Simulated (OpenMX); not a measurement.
**ZrN: 7 runs along one coordinate**

System: ZrN (Fm-3m, 2 atoms in the cell).
Method: Kohn-Sham DFT of a periodic cell, PBE, OpenMX 2013 PBE set, no spin polarisation (OpenMX 3.8.5).

The 7 runs differ only in the geometry, by an even scaling of the cell at fixed fractional positions. The structure derives from an entry of the Crystallography Open Database.

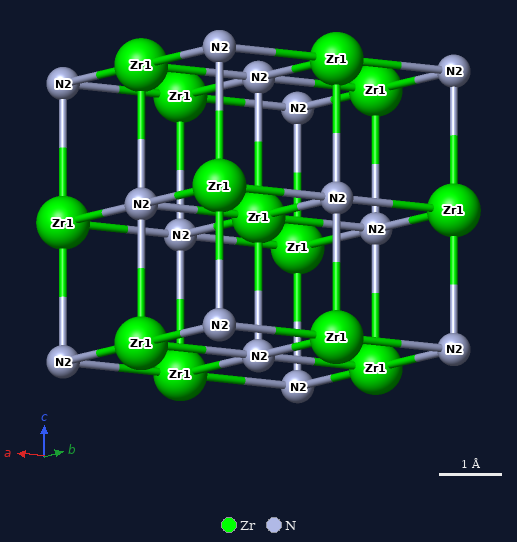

Figure 1. The structure of run 4 (ball-and-stick view of the cell 4 times as large as that of the calculation, set on its symmetry axes, seen at an oblique angle; atoms are numbered from 1 in the order of the input).

## Input of run 4
```
System.CurrrentDirectory             ./
System.Name                          ZrN
DATA.PATH                            ./DFT_DATA13
level.of.stdout                      1
level.of.fileout                     0
Species.Number                       2
<Definition.of.Atomic.Species
  Zr  Zr7.0-s3p2d2           Zr_PBE13
  N   N6.0-s2p2d1            N_PBE13
Definition.of.Atomic.Species>

Atoms.Number                         2
Atoms.SpeciesAndCoordinates.Unit     FRAC
<Atoms.SpeciesAndCoordinates
    1  Zr    0.5000000000    0.5000000000    0.5000000000   6.000  6.000
    2  N     0.0000000000    0.0000000000    0.0000000000   2.500  2.500
Atoms.SpeciesAndCoordinates>

Atoms.UnitVectors.Unit               Ang
<Atoms.UnitVectors
     0.0000000000    2.3000000000    2.3000000000
     2.3000000000    0.0000000000    2.3000000000
     2.3000000000    2.3000000000    0.0000000000
Atoms.UnitVectors>

scf.XcType                           GGA-PBE
scf.SpinPolarization                 off
scf.ElectronicTemperature            580.226
scf.energycutoff                     350.0
scf.maxIter                          100
scf.EigenvalueSolver                 band
scf.Kgrid                            11 11 11
scf.Mixing.Type                      rmm-diisk
scf.Init.Mixing.Weight               0.05
scf.Min.Mixing.Weight                0.001
scf.Max.Mixing.Weight                0.3
scf.Mixing.History                   25
scf.Mixing.StartPulay                8
scf.criterion                        1.0e-8
scf.stress.tensor                    on
MD.Type                              nomd
```

Command:
```bash
openmx ZrN.dat -nt 1 > ZrN.std
```

Run 5 has the same physical settings and fractional positions; its lattice vectors (Å) are:
```
   0.000000    2.315232    2.315232
   2.315232    0.000000    2.315232
   2.315232    2.315232    0.000000
```

## Results, with one run withheld

| run | volume per atom (Å³) | free energy per atom, from the lowest run given (meV) |
| --- | --- | --- |
| 1 | 11.437 | 52.53 |
| 2 | 11.680 | 25.94 |
| 3 | 11.924 | 8.72 |
| 4 | 12.167 | 0.00 |
| 5 | 12.410 | ? |
| 6 | 12.654 | 5.36 |
| 7 | 12.897 | 17.76 |

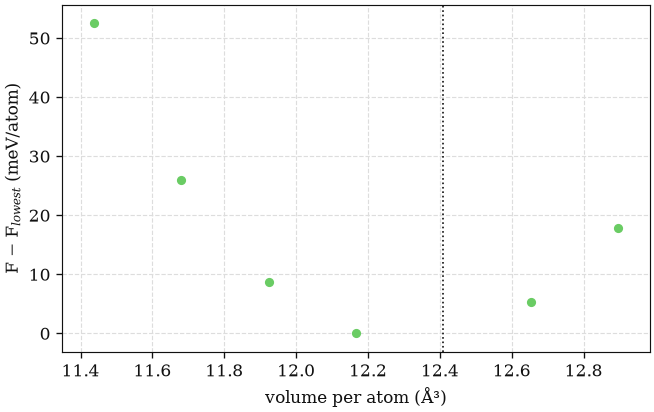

Figure 2. Free energy per atom of the runs given; the dotted line marks run 5.

Fit the runs given and predict run 5.

A cubic polynomial in V^(−2/3) (the Birch–Murnaghan form), fitted to the 6 runs given, misses them by at most 0.07 meV per atom. With x = V^(−2/3) − 0.18965 Å⁻², it reads F = 1.4205 + 2573.1 x + 5.9695e+05 x² − 5903 x³ (meV per atom). At run 5 it gives −0.83 meV per atom, and the run itself gives −0.86. The fit has its minimum at 12.317 Å³ per atom, where V d²F/dV² gives 243 GPa: the bulk modulus at this level, since symmetry fixes the shape and the positions.

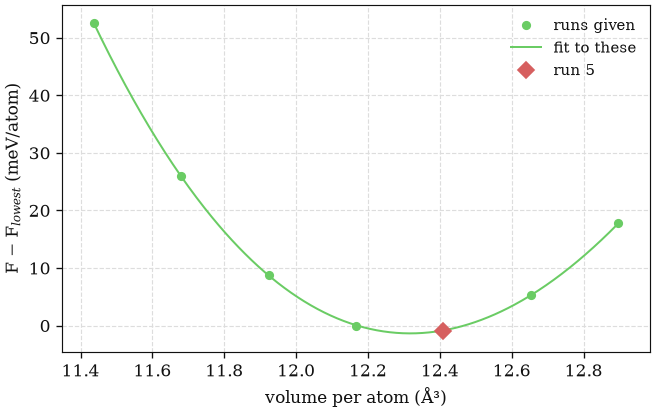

Figure 3. The fit and the withheld run.

## Some lines of the output (run 5)
```
[...]
  Cell_Volume =    167.498214849938 (Bohr^3)
        Total energy (Hartree) at MD = 1
   kloop=0
   kloop=1
   kloop=665
```

Notes: The cell holds an odd number of electrons but the run has no spin polarisation. With a small basis of atomic orbitals these values can differ much from converged plane-wave results.

Cost: 7 timed runs behind this (PBE single point; inputs of 2 atoms) needed 1.9 to 3.1 min of wall time each (median 3 min), on one thread of Intel Xeon Platinum 8488C (Sapphire Rapids). The hosts were shared with other jobs.
